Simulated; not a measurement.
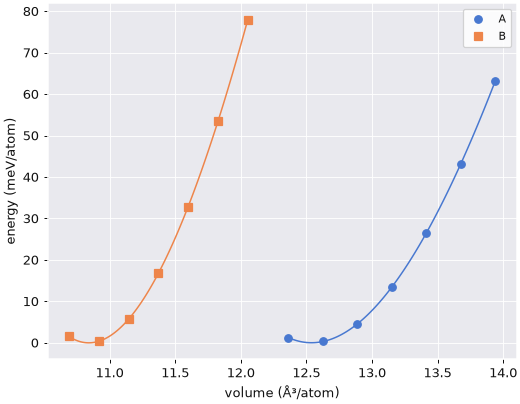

The figure compares two calculations of the energy against volume, each curve from its own zero. The first is for SnO₂, space group Fm-3m (No. 225).

The cell holds 3 atoms.

Computed with an electronic-structure code: all-electron LAPW DFT, no spin polarisation; energies at scaled volumes of the given cell, shape and fractions fixed, counted from the fit's minimum, third-order Birch-Murnaghan fit. Level: r2SCAN.

```json
{"setting": "k mesh", "value": "9×9×9"}
{"setting": "occupations", "value": "Fermi–Dirac"}
{"setting": "smearing width", "value": "0.05 eV"}
{"setting": "potentials", "value": "all electron LAPW, scalar relativistic"}
{"setting": "program settings", "value": "basis error eV/atom 0.002"}
```

In the second, Sn is replaced by Pb on all its sites, which gives PbO₂ in the same structure.

**Which of A and B is the second calculation, and what did the change do?**

A. The equilibrium volume rises from 10.84 to 12.54 Å³/atom (+16 %) and the bulk modulus falls from 228 to 157 GPa (−31 %).

For PbO₂, limits of the calculation: spin-orbit coupling left out, heavy elements.

V0 and the bulk modulus come from third-order Birch–Murnaghan fits.

Time and hardware: of two timed runs behind this (r2SCAN equation of state; inputs of 3 atoms), the shorter took 46 s of wall time and the longer 61 s, on 2 threads of AMD EPYC 7R13 (Zen 3) or Intel Xeon Platinum 8259CL (Skylake/Cascade Lake). The hosts were shared with other jobs. The program was a development build.
